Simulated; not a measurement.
**ZrO2: As on a Zr site**

Aim: put As on a Zr site into a supercell of ZrO2, relax it, and see where its spin, its levels and any extra charge sit.

Method: DFT PBE, scalar-relativistic, plane waves, PAW.

**1. The structure to begin with**

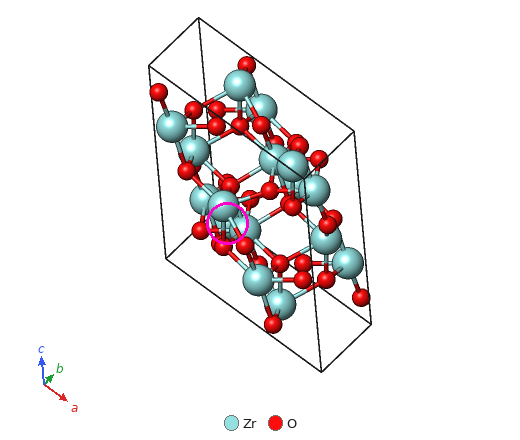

The starting structure, seen slightly off an axis (zirconium light teal, oxygen red). Atom 1 is ringed.

Coordinates:

```
CELL_PARAMETERS angstrom
4.30094 -5.20230 5.25516
-4.30094 -5.20230 -5.25516
5.99646 5.20230 -5.25516
ATOMIC_POSITIONS crystal
Zr 0.11825 0.87565 0.03360
Zr 0.11825 0.37565 0.53360
Zr 0.61825 0.37565 0.03360
Zr 0.61825 0.87565 0.53360
Zr 0.59205 0.58465 0.71640
Zr 0.59205 0.08465 0.21640
Zr 0.09205 0.08465 0.71640
Zr 0.09205 0.58465 0.21640
Zr 0.38175 0.12435 0.46640
Zr 0.38175 0.62435 0.96640
Zr 0.88175 0.62435 0.46640
Zr 0.88175 0.12435 0.96640
Zr 0.90795 0.41535 0.78360
Zr 0.90795 0.91535 0.28360
Zr 0.40795 0.91535 0.78360
Zr 0.40795 0.41535 0.28360
O 0.34655 0.88245 0.98490
O 0.34655 0.38245 0.48490
O 0.84655 0.38245 0.98490
O 0.84655 0.88245 0.48490
O 0.14755 0.86165 0.26510
O 0.14755 0.36165 0.76510
O 0.64755 0.36165 0.26510
O 0.64755 0.86165 0.76510
O 0.15345 0.11755 0.51510
O 0.15345 0.61755 0.01510
O 0.65345 0.61755 0.51510
O 0.65345 0.11755 0.01510
O 0.35245 0.13835 0.23490
O 0.35245 0.63835 0.73490
O 0.85245 0.63835 0.23490
O 0.85245 0.13835 0.73490
O 0.86895 0.66110 0.86155
O 0.86895 0.16110 0.36155
O 0.36895 0.16110 0.86155
O 0.36895 0.66110 0.36155
O 0.54955 0.50740 0.88845
O 0.54955 0.00740 0.38845
O 0.04955 0.00740 0.88845
O 0.04955 0.50740 0.38845
O 0.63105 0.33890 0.63845
O 0.63105 0.83890 0.13845
O 0.13105 0.83890 0.63845
O 0.13105 0.33890 0.13845
O 0.95045 0.49260 0.61155
O 0.95045 0.99260 0.11155
O 0.45045 0.99260 0.61155
O 0.45045 0.49260 0.11155
```

The runs take a perfect supercell of 48 atoms; the defect goes to fractional position (0.118, 0.876, 0.034).

**2. The perfect supercell**

Input file input.yaml:

```yaml
crystal:
  lattice:
    - [4.300938, -5.2023, 5.255159]
    - [-4.300938, -5.2023, -5.255159]
    - [5.996462, 5.2023, -5.255159]
  atoms:
    - { symbol: Zr, position: [0.11825, 0.87565, 0.0336] }
    - { symbol: Zr, position: [0.11825, 0.37565, 0.5336] }
    - { symbol: Zr, position: [0.61825, 0.37565, 0.0336] }
    - { symbol: Zr, position: [0.61825, 0.87565, 0.5336] }
    - { symbol: Zr, position: [0.59205, 0.58465, 0.7164] }
    - { symbol: Zr, position: [0.59205, 0.08465, 0.2164] }
    - { symbol: Zr, position: [0.09205, 0.08465, 0.7164] }
    - { symbol: Zr, position: [0.09205, 0.58465, 0.2164] }
    - { symbol: Zr, position: [0.38175, 0.12435, 0.4664] }
    - { symbol: Zr, position: [0.38175, 0.62435, 0.9664] }
    - { symbol: Zr, position: [0.88175, 0.62435, 0.4664] }
    - { symbol: Zr, position: [0.88175, 0.12435, 0.9664] }
    - { symbol: Zr, position: [0.90795, 0.41535, 0.7836] }
    - { symbol: Zr, position: [0.90795, 0.91535, 0.2836] }
    - { symbol: Zr, position: [0.40795, 0.91535, 0.7836] }
    - { symbol: Zr, position: [0.40795, 0.41535, 0.2836] }
    - { symbol: O, position: [0.34655, 0.88245, 0.9849] }
    - { symbol: O, position: [0.34655, 0.38245, 0.4849] }
    - { symbol: O, position: [0.84655, 0.38245, 0.9849] }
    - { symbol: O, position: [0.84655, 0.88245, 0.4849] }
    - { symbol: O, position: [0.14755, 0.86165, 0.2651] }
    - { symbol: O, position: [0.14755, 0.36165, 0.7651] }
    - { symbol: O, position: [0.64755, 0.36165, 0.2651] }
    - { symbol: O, position: [0.64755, 0.86165, 0.7651] }
    - { symbol: O, position: [0.15345, 0.11755, 0.5151] }
    - { symbol: O, position: [0.15345, 0.61755, 0.0151] }
    - { symbol: O, position: [0.65345, 0.61755, 0.5151] }
    - { symbol: O, position: [0.65345, 0.11755, 0.0151] }
    - { symbol: O, position: [0.35245, 0.13835, 0.2349] }
    - { symbol: O, position: [0.35245, 0.63835, 0.7349] }
    - { symbol: O, position: [0.85245, 0.63835, 0.2349] }
    - { symbol: O, position: [0.85245, 0.13835, 0.7349] }
    - { symbol: O, position: [0.86895, 0.6611, 0.86155] }
    - { symbol: O, position: [0.86895, 0.1611, 0.36155] }
    - { symbol: O, position: [0.36895, 0.1611, 0.86155] }
    - { symbol: O, position: [0.36895, 0.6611, 0.36155] }
    - { symbol: O, position: [0.54955, 0.5074, 0.88845] }
    - { symbol: O, position: [0.54955, 0.0074, 0.38845] }
    - { symbol: O, position: [0.04955, 0.0074, 0.88845] }
    - { symbol: O, position: [0.04955, 0.5074, 0.38845] }
    - { symbol: O, position: [0.63105, 0.3389, 0.63845] }
    - { symbol: O, position: [0.63105, 0.8389, 0.13845] }
    - { symbol: O, position: [0.13105, 0.8389, 0.63845] }
    - { symbol: O, position: [0.13105, 0.3389, 0.13845] }
    - { symbol: O, position: [0.95045, 0.4926, 0.61155] }
    - { symbol: O, position: [0.95045, 0.9926, 0.11155] }
    - { symbol: O, position: [0.45045, 0.9926, 0.61155] }
    - { symbol: O, position: [0.45045, 0.4926, 0.11155] }
basis:
  ecutwfc: 420
  fft_grid_basis: typed
kpoints:
  mp_grid: { grid: [2, 2, 2] }
hamiltonian:
  xc: pbe
  pseudopotentials: { kind: paw }
scf:
  occupations: { method: gaussian, width: 0.05 }
output:
  forces: true
  stress: false
  eigenvalues: true
  bader: false
  write_density: true
  volumetric_format: npy
```

Started as:

```bash
dft run input.yaml --threads 4 --pin off --max-ram 10240MiB --backend cpu --events-out ev --progress --plain --runs-dir out
```

What it wrote (excerpt; [...] marks lines left out):

```text
Warning: RAYON_NUM_THREADS=4 ignored (pool sized by the plan → 4); use --threads N
[...]
Pseudopotentials: kind: paw
Pseudopotential: Zr, paw, valence charge 12, recommended cutoff 420 eV (normal), Zr.paw
Pseudopotential: O, paw, valence charge 6, recommended cutoff 420 eV (normal), O.paw
Functional definition: PBE
[...]
Crystal: 48 atoms, lattice volume = 563.039 Å³
Basis set: ecut = 420 eV, 11017 PW (Γ), exchange–correlation on 120×120×128 points (8 copies of the dense FFT grid, shifted against one another)
Bands: 240, of which v1, the nominal top of the filled ones, is band 192 counted from 1 (191 counted from 0)
Symmetry: 16 space group operations
Space group: P21/c (ITA 14), of the structure as read, at distance tolerance 8.3e-5 Å
[...]
SCF iter   7: F=-85184.302864 eV  HF=-85184.302864 eV  |F-HF|=1.13e-7  |Δ(HF+E_count)|=   5.52e-7  Δρ=4.09e-6  dr2=9.61e-8  ethr=2.60e-11  ⟨swp⟩=8.3  Hψ=5400  notcnv=0
[...]
SCF converged after 7 iterations
Free energy (F): -85184.302864 eV
[...]
E sigma→0 (E₀):  -85184.302864 eV
Fermi energy:    12.361803 eV
[...]
--- Forces (eV/Å), atoms counted from 1 ---
  atom   1  Zr     0.00208789     0.11191238     0.08308065
  atom   2  Zr     0.00208789     0.11191238     0.08308065
  atom   3  Zr     0.00208789     0.11191238     0.08308065
  atom   4  Zr     0.00208789     0.11191238     0.08308065
  atom   5  Zr    -0.00208789     0.11191238    -0.08308065
  atom   6  Zr    -0.00208789     0.11191238    -0.08308065
  atom   7  Zr    -0.00208789     0.11191238    -0.08308065
  atom   8  Zr    -0.00208789     0.11191238    -0.08308065
[...]
--- Band table (eV; the first three rows and the last of 6) ---
[...]
```

It took 27 s on 4 threads of Arm Neoverse N1, shared host; peak memory 3 GiB.

(Part 1 of 4 ends here.)
